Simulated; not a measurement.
## GaAs: a changed input and its effect

System: GaAs (2 atoms in the cell).
Method of run A: DFT PBE, scalar-relativistic, plane waves, PAW, no spin polarisation.

The structure derives from a Materials Project entry. Text and figures count atoms from 1; the logs count them from 0 in places.

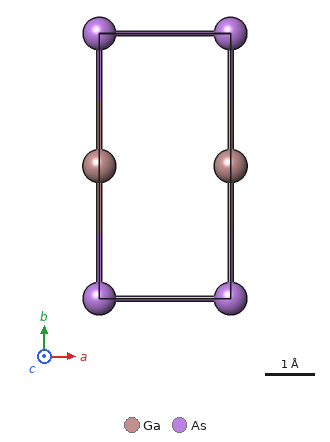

Figure 1. The input geometry (ball-and-stick view of the cell of the calculation, along the c axis; atoms are numbered from 1 in the order of the input).

The input, run A:
```yaml
crystal:
  lattice:
    - [2.6990449059, 0.0, 0.0]
    - [0.0, 5.4493498115, 0.0]
    - [0.0, 0.0, 2.3327208647]
  atoms:
    - { symbol: Ga, position: [0.0, 0.5, 0.8247705927] }
    - { symbol: As, position: [0.0, 0.0, 0.8252294073] }
basis:
  ecutwfc: 420
kpoints:
  mp_grid: { grid: [22, 12, 22] }
hamiltonian:
  xc: pbe
scf:
  occupations: { method: gaussian, width: 0.15 }
output:
  forces: true
  stress: true
  eigenvalues: true
```

Launched with:
```bash
dft run input.yaml --threads 1 --pin off --max-ram 2560MiB --backend cpu --events-out ev --progress --plain --runs-dir out
```

Hardware: 1 thread of AMD EPYC (Zen 5), 32 GiB of memory available, shared host.

Output, shortened to warnings, some set-up lines, iterations and results (run A):
```
Basis set: ecut = 420 eV, 653 PW (Γ), exchange–correlation on 40×80×32 points (8 copies of the dense FFT grid, shifted against one another)
Symmetry: 4 space group operations
k-points: 1008 of 5808 (time reversal used)
Initial density: superposition of atomic densities (neutral atoms: chi_scale 0, normalization atom), corrected by the library's trained network
[...]
SCF iter   1: F=—  HF=-8638.370799 eV  |F-HF|=—  |Δ(HF+E_count)|=         —  Δρ=1.98e-3  dr2=2.06e-3  ethr=1.77e-3  ⟨swp⟩=5.0  Hψ=86426  notcnv=0
SCF iter   2: F=—  HF=-8638.370291 eV  |F-HF|=—  |Δ(HF+E_count)|=   5.07e-4  Δρ=1.32e-3  dr2=9.11e-4  ethr=7.35e-6  ⟨swp⟩=1.5  Hψ=28438  notcnv=0
SCF iter   3: F=—  HF=-8638.370248 eV  |F-HF|=—  |Δ(HF+E_count)|=   4.34e-5  Δρ=4.97e-4  dr2=9.92e-5  ethr=3.25e-6  ⟨swp⟩=2.0  Hψ=31956  notcnv=0
SCF iter   4: F=—  HF=-8638.370125 eV  |F-HF|=—  |Δ(HF+E_count)|=   1.23e-4  Δρ=2.03e-4  dr2=1.13e-5  ethr=3.54e-7  ⟨swp⟩=2.0  Hψ=31724  notcnv=0
SCF iter   5: F=—  HF=-8638.370123 eV  |F-HF|=—  |Δ(HF+E_count)|=   2.15e-6  Δρ=9.95e-5  dr2=2.60e-6  ethr=4.03e-8  ⟨swp⟩=2.0  Hψ=30960  notcnv=0
SCF iter   6: F=—  HF=-8638.370124 eV  |F-HF|=—  |Δ(HF+E_count)|=   8.15e-7  Δρ=4.27e-5  dr2=4.35e-7  ethr=9.28e-9  ⟨swp⟩=2.2  Hψ=26220  notcnv=0
SCF iter   7: F=-8638.370124 eV  HF=-8638.370124 eV  |F-HF|=9.37e-9  |Δ(HF+E_count)|=   2.94e-7  Δρ=1.11e-5  dr2=4.17e-8  ethr=3.57e-10  ⟨swp⟩=6.2  Hψ=87933  notcnv=0
SCF 1 converged in 7 iterations: F = -8638.370124 eV  dr2 = 4.17e-8
SCF converged after 7 iterations
Free energy (F): -8638.370124 eV
Harris-Foulkes:  -8638.370124 eV  (|F-HF|=9.37e-9)
Internal energy: -8638.361698 eV  (E = F + TS)
E sigma→0 (E₀):  -8638.365911 eV
Entropy (-TS):   -0.008425 eV (-4.213 meV/atom)
Fermi energy:    12.502641 eV
--- Per-component energies (eV) ---
  E_band       = -208.342765
  E_kinetic    = 222.930261
  E_local      = -3245.842937  (includes V_loc(G=0)·N_el)
  E_nonlocal   = -248.389180
  E_hartree    = 1688.037795
  E_xc         = -151.335520
  E_vxc        = -141.109951  (∫ρ·V_xc dr)
  E_paw        = -3819.906487  (= ΣΔE_a)
  E_vpaw       = -172.009438  (= ΣTr[D̂ρ^β])
  E_aug_tail   = -0.000117  (compensation charges beyond the density's cutoff)
  E_ewald      = -3083.855513
  E_smearing   = -0.008425  (= −TS)
  E_closure    = 0.000000  (closes the sum)
  Σ components = -8638.370124   (vs F -8638.370124, Δ=0.00e0)
--- Forces (eV/Å), atoms counted from 1 ---
  atom   1  Ga     0.00000000     0.00000000     0.00051884
  atom   2  As     0.00000000     0.00000000    -0.00051908
  max |Σ_I F_I| component: 2.40e-7 eV/Å
--- Stress (GPa, compression-positive) ---
        7.063363       0.000000       0.000000
        0.000000       5.075832       0.000000
        0.000000       0.000000      48.270048
  P = ⅓ Tr σ = 20.1364 GPa (201.364 kbar)
```

For run B the input was changed thus:
```diff
-    - [0.0, 0.0, 2.3327208647]
+    - [0.0, 0.0, 2.4356350205]
-  ecutwfc: 420
+  xc_grid: 2
+  initial_density: { chi_scale: 0.1 }
+accuracy: low
```

Predict how the results change.

With the same functional and potentials, run B lies 175.2 meV per atom lower (other lines of the input change too). The pressure goes from 20.14 to 12.26 GPa. The volume per atom goes from 17.15 to 17.91 Å³. The SCF takes 9 iterations against 7. The plane waves at Γ go from 653 to 683. The two runs start from different initial densities, which also moves the count.

Output, shortened to warnings, some set-up lines, iterations and results (run B):
```
Basis set: ecut = 420 eV, 683 PW (Γ), exchange–correlation on 40×80×36 points (8 copies of the dense FFT grid, shifted against one another)
Symmetry: 4 space group operations
k-points: 1008 of 5808 (time reversal used)
Initial density: superposition of atomic densities (chi_scale 0.1, normalization cell, long waves kept (reshape's long-wave potential 0.10 eV rms))
[...]
SCF iter   1: F=—  HF=-8639.375710 eV  |F-HF|=—  |Δ(HF+E_count)|=         —  Δρ=4.51e-2  dr2=3.19e0  ethr=3.10e-3  ⟨swp⟩=5.0  Hψ=81762  notcnv=0
SCF iter   2: F=—  HF=-8638.977267 eV  |F-HF|=—  |Δ(HF+E_count)|=   3.98e-1  Δρ=2.58e-2  dr2=1.14e0  ethr=3.10e-3  ⟨swp⟩=2.0  Hψ=29721  notcnv=0  defer=149
SCF iter   3: F=—  HF=-8638.767906 eV  |F-HF|=—  |Δ(HF+E_count)|=   2.09e-1  Δρ=1.21e-2  dr2=1.12e-1  ethr=3.10e-3  ⟨swp⟩=2.6  Hψ=33726  notcnv=0  defer=149
SCF iter   4: F=—  HF=-8638.720587 eV  |F-HF|=—  |Δ(HF+E_count)|=   4.73e-2  Δρ=4.48e-3  dr2=7.00e-3  ethr=3.98e-4  ⟨swp⟩=2.1  Hψ=40021  notcnv=0  defer=120
SCF iter   5: F=—  HF=-8638.721102 eV  |F-HF|=—  |Δ(HF+E_count)|=   5.15e-4  Δρ=1.50e-3  dr2=8.67e-4  ethr=2.50e-5  ⟨swp⟩=2.1  Hψ=30096  notcnv=0  defer=120
SCF iter   6: F=—  HF=-8638.720501 eV  |F-HF|=—  |Δ(HF+E_count)|=   6.01e-4  Δρ=7.18e-4  dr2=1.41e-4  ethr=3.10e-6  ⟨swp⟩=2.0  Hψ=32187  notcnv=0  defer=120
SCF iter   7: F=—  HF=-8638.720485 eV  |F-HF|=—  |Δ(HF+E_count)|=   1.52e-5  Δρ=1.98e-4  dr2=1.46e-5  ethr=5.04e-7  ⟨swp⟩=2.2  Hψ=29079  notcnv=0  defer=120
SCF iter   8: F=—  HF=-8638.720489 eV  |F-HF|=—  |Δ(HF+E_count)|=   3.70e-6  Δρ=3.46e-5  dr2=3.48e-7  ethr=5.21e-8  ⟨swp⟩=2.0  Hψ=31629  notcnv=0  defer=120
SCF iter   9: F=-8638.720489 eV  HF=-8638.720489 eV  |F-HF|=5.86e-9  |Δ(HF+E_count)|=   2.84e-8  Δρ=8.30e-6  dr2=2.53e-8  ethr=3.57e-10  ⟨swp⟩=5.8  Hψ=88763  notcnv=0
SCF 1 converged in 9 iterations: F = -8638.720489 eV  dr2 = 2.53e-8
SCF converged after 9 iterations
Free energy (F): -8638.720489 eV
Harris-Foulkes:  -8638.720489 eV  (|F-HF|=5.86e-9)
Internal energy: -8638.711981 eV  (E = F + TS)
E sigma→0 (E₀):  -8638.716235 eV
Entropy (-TS):   -0.008508 eV (-4.254 meV/atom)
Fermi energy:    11.808884 eV
--- Per-component energies (eV) ---
  E_band       = -225.151756
  E_kinetic    = 220.982262
  E_local      = -3292.761570  (includes V_loc(G=0)·N_el)
  E_nonlocal   = -248.267272
  E_hartree    = 1703.770917
  E_xc         = -150.368585
  E_vxc        = -139.824733  (∫ρ·V_xc dr)
  E_paw        = -3820.315718  (= ΣΔE_a)
  E_vpaw       = -172.815623  (= ΣTr[D̂ρ^β])
  E_aug_tail   = -0.000117  (compensation charges beyond the density's cutoff)
  E_ewald      = -3051.751897
  E_smearing   = -0.008508  (= −TS)
  E_closure    = 0.000000  (closes the sum)
  Σ components = -8638.720489   (vs F -8638.720489, Δ=0.00e0)
--- Forces (eV/Å), atoms counted from 1 ---
  atom   1  Ga     0.00000000    -0.00000000     0.00044617
  atom   2  As     0.00000000     0.00000000    -0.00044627
  max |Σ_I F_I| component: 9.86e-8 eV/Å
--- Stress (GPa, compression-positive) ---
        6.357769       0.000000      -0.000000
        0.000000       3.198981      -0.000000
       -0.000000      -0.000000      27.217763
  P = ⅓ Tr σ = 12.2582 GPa (122.582 kbar)
```

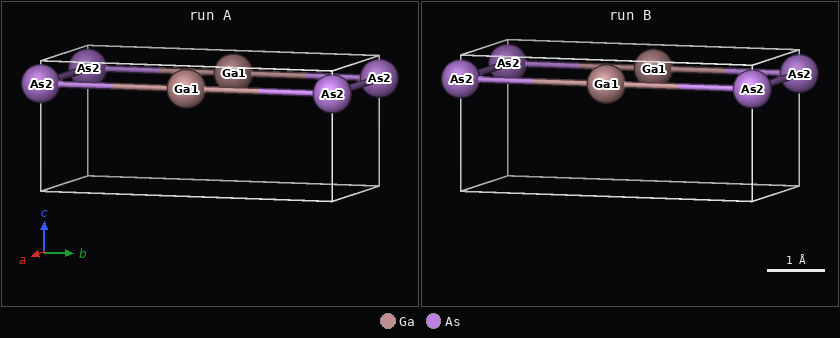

Figure 2. The two input geometries at one scale (ball-and-stick view of the cell of the calculation, seen slightly off an axis). The atoms keep their places relative to the cell (all moves are under 0.005 Å). The drawn cell changes as follows: a stays at 2.699 Å, b stays at 5.449 Å, c 2.333 → 2.436 Å (+4.4 %); the volume changes by +4.4 %. Among the contacts that change: As2–As2 2.333 → 2.436 Å, Ga1–Ga1 2.333 → 2.436 Å.

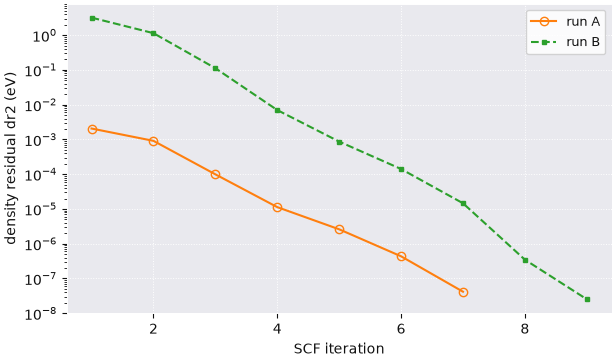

Figure 3. Convergence of the two runs: density residual dr2 against the SCF iteration. Run A takes 7 iterations in all, and run B takes 9.

The two runs side by side:

```tsv
quantity	run A	run B
outcome	converged	converged
free energy per atom (eV)	−4319.1851	−4319.3602
energy per atom, smearing taken to zero (eV)	−4319.1830	−4319.3581
gap on the mesh (eV)	0.00	0.00
pressure (GPa)	20.14	12.26
volume per atom (Å³)	17.15	17.91
largest force (eV/Å)	0.001	0.000
SCF iterations	7	9
irreducible k-points	1008	1008
plane waves at Γ	653	683
wall time (shared host)	15 s	20 s
```

For run B: These settings are looser than, or depart from, a standard set-up, so the numbers are not reference values for this system. The input asks for low accuracy.
